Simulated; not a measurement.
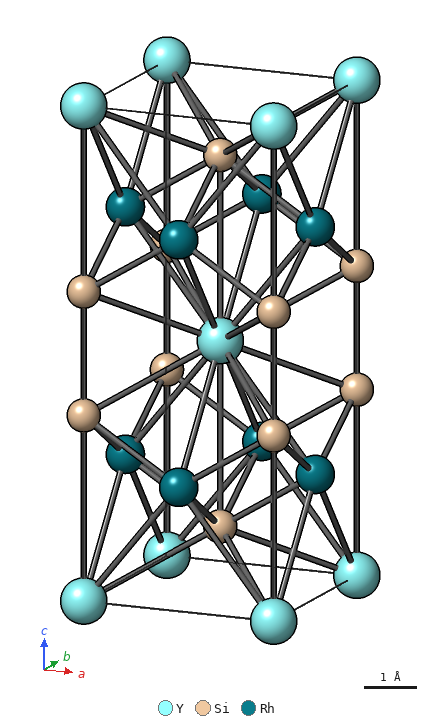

The image is a ball-and-stick drawing of a crystal, viewed slightly off an axis. The conventional unit cell is drawn as a box.

The composition is YSi2Rh2.

Which prototype does it follow?

ThCr₂Si₂ type.

What does the coordination shell of Y look like?

Each Y has ten Si and eight Rh (about 3.1 to 3.7 Å to Si, 3.2 Å to Rh). Some metal-metal contacts may not be counted.

Is the bonded network molecular, chain-like, layered or three-dimensional?

The bonds build a three-dimensional framework.

The starting point was a structure as deposited in the Crystallography Open Database. Earlier steps of the study may have refined or changed the cell and positions. It was set up as input for a calculation with the program.

Cost: the PBE single point behind this (5 atoms in its input) lasted 0.25 s of wall time on one thread (processor not recorded). The program was a development build.
